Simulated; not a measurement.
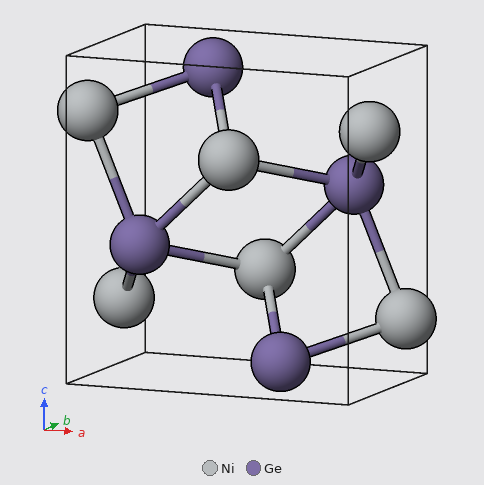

Ball-and-stick representation of a periodic structure, projected slightly off an axis. The lines enclose the conventional unit cell; boundary atoms appear with their images. Cell: a = 5.39 Å, b = 3.48 Å, c = 5.85 Å, α = 90.00°, β = 90.00°, γ = 90.00°.

The initial geometry was a structure as deposited in the Crystallography Open Database. Earlier steps of the study may have refined or changed the cell and positions. It went into a calculation with the program.

**Summary of the structure:**

The compound is NiGe. Symmetry: Pnma (No. 62), primitive orthorhombic lattice. It has 8 atoms to the cell (4 Ni, 4 Ge). Ni bonds to six Ge at about 2.4 to 2.5 Å. About every Ge there are six Ni at about 2.4 to 2.5 Å. The bonds build a three-dimensional framework.

All computed values are from DFT PBE, scalar-relativistic, plane waves, PAW. Settings: E_cut = 420 eV, k-grid 8×12×8, Gaussian smearing of 0.1 eV, no spin polarisation (a spin-restricted run, not always the ground state).

**Predict the gap.**

No gap: in this calculation bands cross the Fermi level.

**What does a Bader analysis give?**

Ni -0.17 e; Ge +0.17 e.

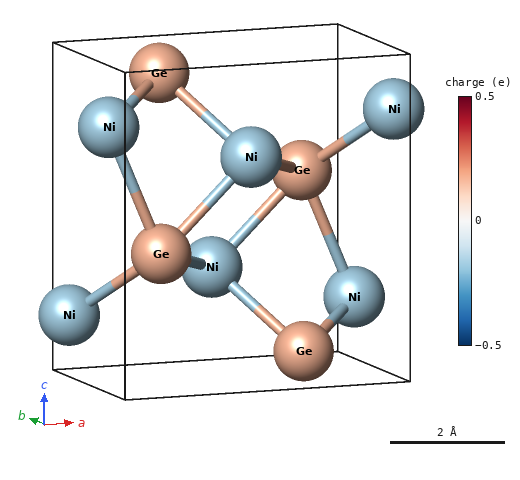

The atoms coloured by those charges. The run's cell of 8 atoms is drawn.

**Does the calculation find this structure at rest?**

Yes. All forces vanish to within 0.01 eV/Å. The pressure is 0.0 GPa, close to zero.

Time and hardware: the PBE single point behind this (8 atoms in its input) took 83 s of wall time on 4 threads of Intel Xeon Platinum 8259CL (Skylake/Cascade Lake), with a peak memory of 2 GiB. Launch command: `dft run input.yaml --threads 4 --pin off --max-ram 8192MiB --backend cpu --events-out ev --progress --plain --runs-dir out`. The host was shared, so the time is rough. The program was a development build.
